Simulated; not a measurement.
# Calculations on Bi₂TeSe₂

**1. Relaxation**

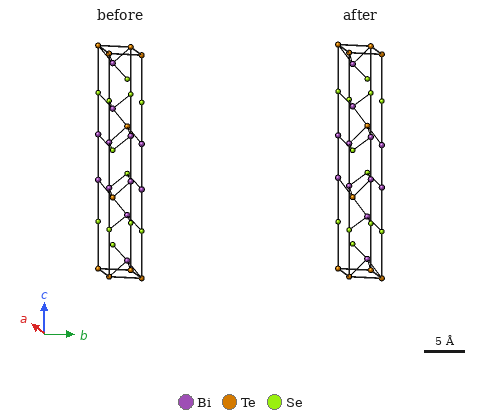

The structure of crystalline Bi$_{2}$TeSe$_{2}$ (set up in R-3m) (coarse preliminary run) before (left) and after (right) a relaxation, at one scale.

The picture is a ball-and-stick view of the conventional cell (3 times the calculation's cell), seen from a free direction. Lengths and directions refer to the drawn axes.

Theory: DFT PBEsol, scalar-relativistic, plane waves, PAW.

The input:
```yaml
crystal:
  lattice:
    - [2.0915012419, 1.207528805, 9.71233]
    - [-2.0915012419, 1.207528805, 9.71233]
    - [0.0, -2.41505761, 9.71233]
  atoms:
    - { symbol: Bi, position: [0.39806, 0.39806, 0.39806] }
    - { symbol: Bi, position: [0.60194, 0.60194, 0.60194] }
    - { symbol: Te, position: [0.0, 0.0, 0.0] }
    - { symbol: Se, position: [0.2116, 0.2116, 0.2116] }
    - { symbol: Se, position: [0.7884, 0.7884, 0.7884] }
basis:
  ecutwfc: 420
kpoints:
  mp_grid: { grid: [6, 6, 6] }
hamiltonian:
  xc: pbesol
scf:
  occupations: { method: gaussian, width: 0.1 }
output:
  forces: true
  stress: true
  eigenvalues: true
relax:
  adjacent_minimum: "off"
  f_tol: 0.05
  max_steps: 80
  cell: { stress_tol: 0.5 }
```

Launched with:
```bash
dft run input.yaml --threads 2 --pin off --max-ram 5120MiB --backend cpu --events-out ev --progress --plain --runs-dir out
```

Summarise the run.

After 2 accepted moves (3 points after the start) the energy has fallen by 0.336 eV per cell of the calculation. The largest force component goes from 1.8 to 0.0091 eV/Å. Pressure: 1.84 GPa at the start and 0.06 GPa at the end. At 1 point the geometry stayed and the basis and grid were re-selected for the new cell (energy shift of 0.3 meV per cell of the calculation at most each time). The largest moves relative to the cell, 0.22 Å, are those of Bi1 and Bi2. Bi2 goes along −c. Largest moves by element: Bi 0.22 Å, Se 0.08 Å. Te stays in place. Cell: a = b 4.183 → 4.203 Å (+0.5 %), c 29.137 → 29.249 Å (+0.4 %). Volume +1.3 %. Some distances before and after: Bi1–Te3 3.064 → 3.216 Å, Bi1–Se5 2.931 → 2.870 Å. Among the angles between lasting bonds that change: Te3–Bi2–Se4 176.5° → 171.3°, Te3–Bi2–Te3 86.1° → 81.6°, Bi1–Te3–Bi2 93.9° → 98.4°. The space group stays R-3m (No. 166).

**2. Relaxation**

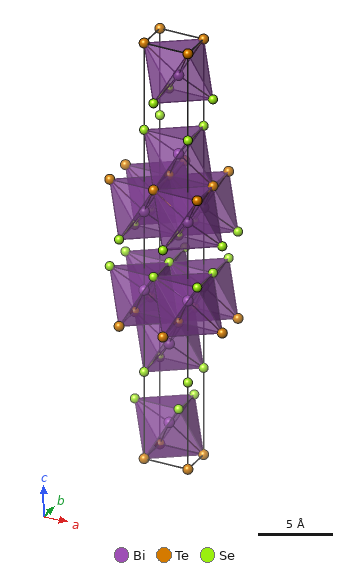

This is the input geometry for a relaxation of a crystal of Bi$_{2}$TeSe$_{2}$ (set up in R-3m). A polyhedral model of the conventional cell (3 times the calculation's cell), seen slightly off an axis. Lengths and directions refer to the drawn axes.

The calculation used DFT PBEsol, scalar-relativistic, plane waves, PAW.

Input file:
```yaml
crystal:
  lattice:
    - [2.1014024962, 1.2132452968, 9.7495035306]
    - [-2.1014024962, 1.2132452968, 9.7495035306]
    - [0.0, -2.4264905937, 9.7495035306]
  atoms:
    - { symbol: Bi, position: [0.4054823455, 0.4054823455, 0.4054823455] }
    - { symbol: Bi, position: [0.5945176545, 0.5945176545, 0.5945176545] }
    - { symbol: Te, position: [0.0, 0.0, 0.0] }
    - { symbol: Se, position: [0.2088121313, 0.2088121313, 0.2088121313] }
    - { symbol: Se, position: [0.7911878687, 0.7911878687, 0.7911878687] }
basis:
  ecutwfc: 420
kpoints:
  mp_grid: { grid: [12, 12, 12] }
hamiltonian:
  xc: pbesol
scf:
  occupations: { method: gaussian, width: 0.02 }
output:
  forces: true
  stress: true
  eigenvalues: true
relax:
  adjacent_minimum: "off"
  f_tol: 0.005
  max_steps: 80
  cell: { stress_tol: 0.05 }
```

Command:
```bash
dft run input.yaml --threads 2 --pin off --max-ram 5120MiB --backend cpu --events-out ev --progress --plain --runs-dir out
```

**Where does the relaxation end?**

The energy falls by 0.3 meV per atom in 3 accepted moves (4 points after the start). Largest force component: 0.046 eV/Å at the start, 0.0017 eV/Å at the end. Pressure: 0.05 GPa at the start and 0.00 GPa at the end. The SCF was repeated once at an unchanged geometry on a basis and grid sized afresh for the cell, which shifted the energy by less than 0.05 meV per atom at most. The largest moves relative to the cell, 0.007 Å, are those of Se4 and Se5. Se4 goes along +c. Largest moves by element: Se 0.007 Å, Bi 0.002 Å. Te stays in place. Cell: a = b 4.203 → 4.220 Å (+0.4 %), c 29.249 → 29.099 Å (−0.5 %). Volume +0.3 %. The space group stays R-3m (No. 166). Cost: 6.2 min on 2 threads of Arm Neoverse N1 (shared host), peak memory 1.1 GiB.

Step by step:

```json
{"step": "0", "E − E(0), meV/atom": "0.00", "largest force component, eV/Å": "0.0456", "pressure, GPa": "0.05", "volume, Å³/atom": "29.828", "note": ""}
{"step": "1", "E − E(0), meV/atom": "-0.21", "largest force component, eV/Å": "0.0457", "pressure, GPa": "0.02", "volume, Å³/atom": "29.959", "note": ""}
{"step": "2", "E − E(0), meV/atom": "-0.30", "largest force component, eV/Å": "0.0052", "pressure, GPa": "-0.01", "volume, Å³/atom": "29.930", "note": ""}
{"step": "3", "E − E(0), meV/atom": "-0.31", "largest force component, eV/Å": "0.0017", "pressure, GPa": "0.00", "volume, Å³/atom": "29.914", "note": ""}
{"step": "4", "E − E(0), meV/atom": "-0.32", "largest force component, eV/Å": "0.0017", "pressure, GPa": "0.00", "volume, Å³/atom": "29.914", "note": "same geometry, new basis"}
```

**3. Scan**

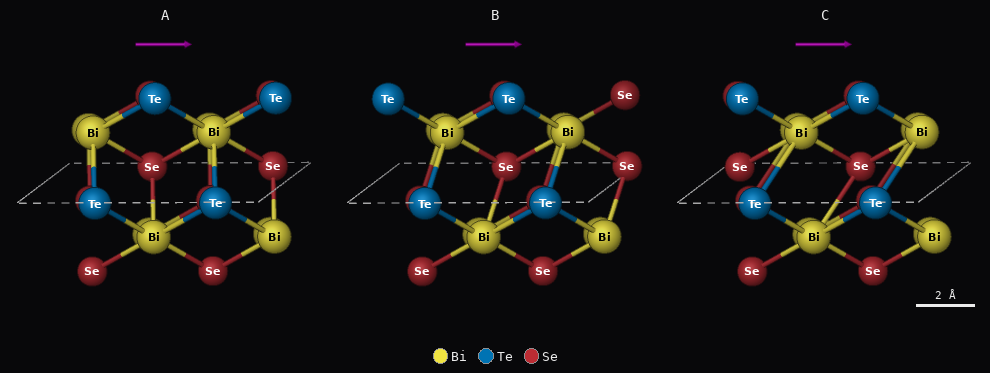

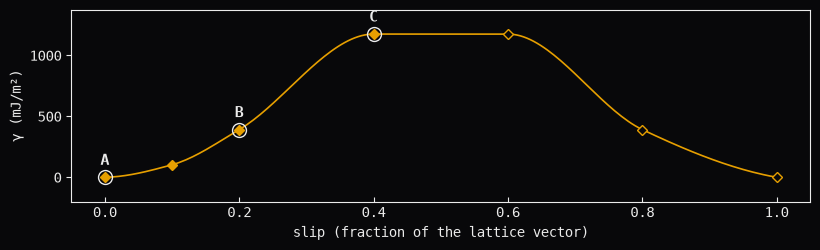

Energy scan for a crystal of Bi2TeSe2 (R-3m), in which the crystal above a cut along the (1 0 1) plane of the conventional cell (between a plane of Te below and one of Se above, 0.76 Å apart) is slid rigidly by fractions of an in-plane lattice vector 4.22 Å long (a generalised stacking fault). One cut stands in each cell, which starts 10.9 Å high; nothing is relaxed, and the dashed outline marks the cut, the arrow on top the direction of slip. The lettered frames are marked on the plot. Hollow markers are points alike by symmetry, not computed again. A ball-and-stick model of the layers on both sides of the cut, seen from the side, nearly along the cut plane.

These are results of DFT PBEsol, scalar-relativistic, plane waves, PAW, not measurements. (plane-wave cutoff 420 eV; k-point mesh 8 × 4 × 3; occupations gaussian; smearing width 0.05 eV; no spin polarisation). Energies (free energies at the smearing named) are counted from the relaxed crystal.

Q: Describe the profile.

A: The curve starts and ends at zero, since a full lattice vector restores the crystal. Its highest computed point is 1175 mJ/m² at slip 0.40 and 0.60. The points are too sparse to place its extrema closely. Relaxation across the fault would lower the values.

The computed points:

```csv
slip (fraction of the lattice vector),γ (mJ/m²)
0.00,0
0.10,103
0.20,391
0.40,1175
0.60,1175
0.80,391
1.00,0
```

Points that are alike by symmetry were computed once.
